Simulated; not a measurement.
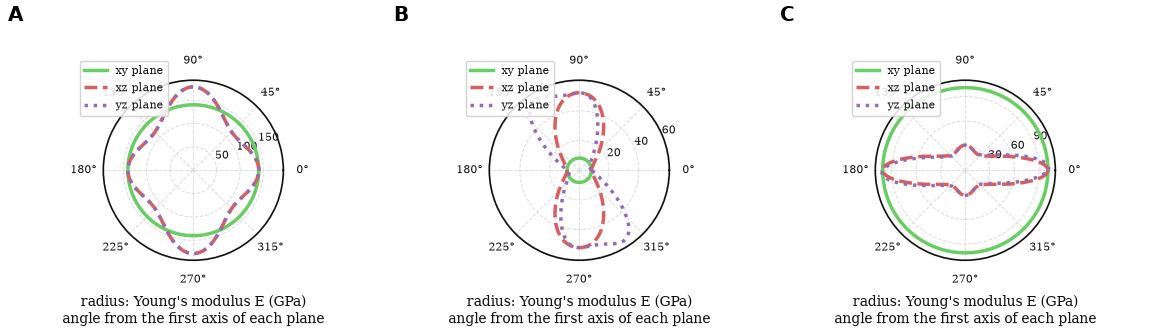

Each panel shows the Young's modulus as a function of direction in the xy, xz and yz planes for one of these solids: GaP, P6_3mc (No. 186), 20.2 Å³/atom; Se, P3_121 (No. 152), 27.3 Å³/atom; ZrSe₂, P-3m1 (No. 164), 25.8 Å³/atom.

Method: plane-wave DFT, no spin polarisation; elastic constants in Voigt order on the axes of the given cell. Level: PBE.

**Match the panels to the solids.**

A is GaP (E along x, y, z: 140, 140, 178 GPa); B is Se (E along x, y, z: 8.21, 8.21, 52.1 GPa); C is ZrSe₂ (E along x, y, z: 101, 101, 30.7 GPa).

Time and hardware: 3 timed runs behind this (PBE elastic-constant) needed 62 s to 5.4 min of wall time each, on 2 threads of Arm Neoverse V1 or Intel Xeon at 2.7 GHz. Shared hosts; development build.
